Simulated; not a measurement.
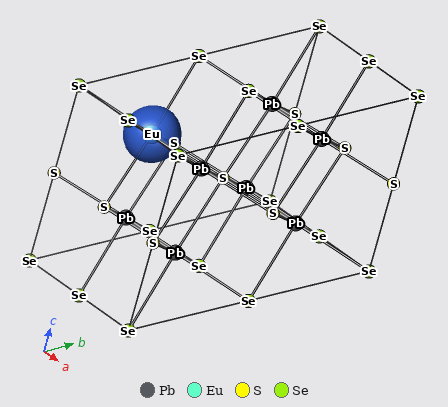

EuPb7Se4S4. Isosurface of the magnetisation density (up minus down) at +0.15 e/Å³ (blue), seen slightly off an axis. Sticks mark near contacts.

Hubbard U of 6 eV on Eu f only; spin-polarised.

Computed with DFT PBEsol+U, scalar-relativistic, plane waves, PAW.

In a PAW calculation such maps are meaningful between the atoms, not at the nuclei.

```
CELL_PARAMETERS angstrom
-8.49512 0.00007 0.00007
-4.24750 -7.35357 0.00071
-4.24760 -2.45181 6.93658
ATOMIC_POSITIONS crystal
Pb 0.74883 0.74612 0.25822
Pb 0.24808 0.74574 0.25970
Pb 0.74831 0.24548 0.25966
Pb 0.24810 0.24538 0.25972
Eu 0.25595 0.25308 0.73698
Pb 0.75454 0.25142 0.74087
Pb 0.25413 0.75202 0.74075
Pb 0.75460 0.75200 0.74090
S 0.00170 0.99889 0.49988
S 0.49867 0.00230 0.50181
S 0.00509 0.49619 0.50177
S 0.49867 0.49621 0.50168
Se 0.50169 0.49897 0.99967
Se 0.00191 0.49856 0.99915
Se 0.50133 0.99937 0.99913
Se 0.00193 0.99940 0.99901
```

Q: Which atoms carry the moments, and with what signs?

A: The spin density sits on Eu: +6.8 μB in one cell of 16 atoms: a single local moment. The cell of the calculation (16 atoms) carries 7.0 μB of net spin moment.

The PBEsol+U cell relaxation behind this (16 atoms in its input) needed 3.9 min on 8 threads of Arm Neoverse V2, with a peak memory of 3.5 GiB. Launch command: `dft run input.yaml --threads 8 --pin off --max-ram 14336MiB --backend cpu --events-out ev --progress --plain --runs-dir out`. The host was shared, so the time is rough. The program was a development build.
